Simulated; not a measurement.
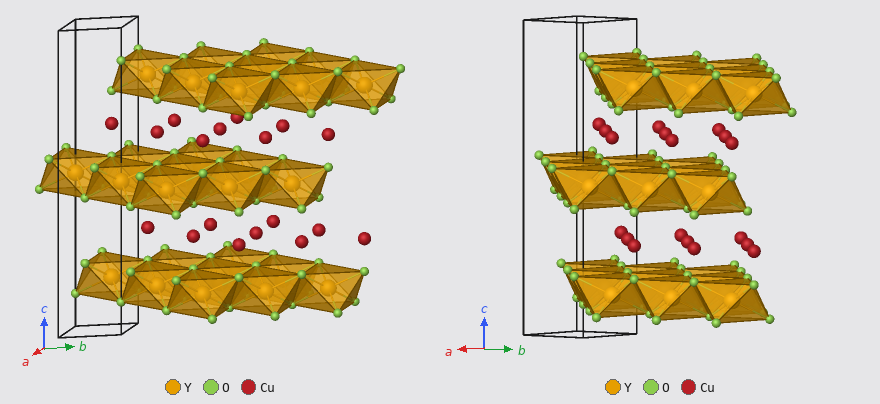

Polyhedra are drawn about Y (bonds: O–Y below 2.6 Å); other atoms are plain spheres. Two views of the same piece.

YCuO2 (space group R-3m, No. 166): the geometry relaxed with DFT PBE, scalar-relativistic, plane waves, PAW.

What figure surrounds each Y atom, and what does it share with the other drawn polyhedra?

Y: YO6 octahedron, sharing edges with six neighbours.

How do these polyhedra hang together as a whole?

They form layers of edge-sharing octahedra parallel to (001). Their corner atoms also have Cu as close neighbours (those links are not drawn).

Cost: a run of the PBE cell relaxation behind this (4 atoms in its input) took 66 s on one thread (processor not recorded). The program was a development build.
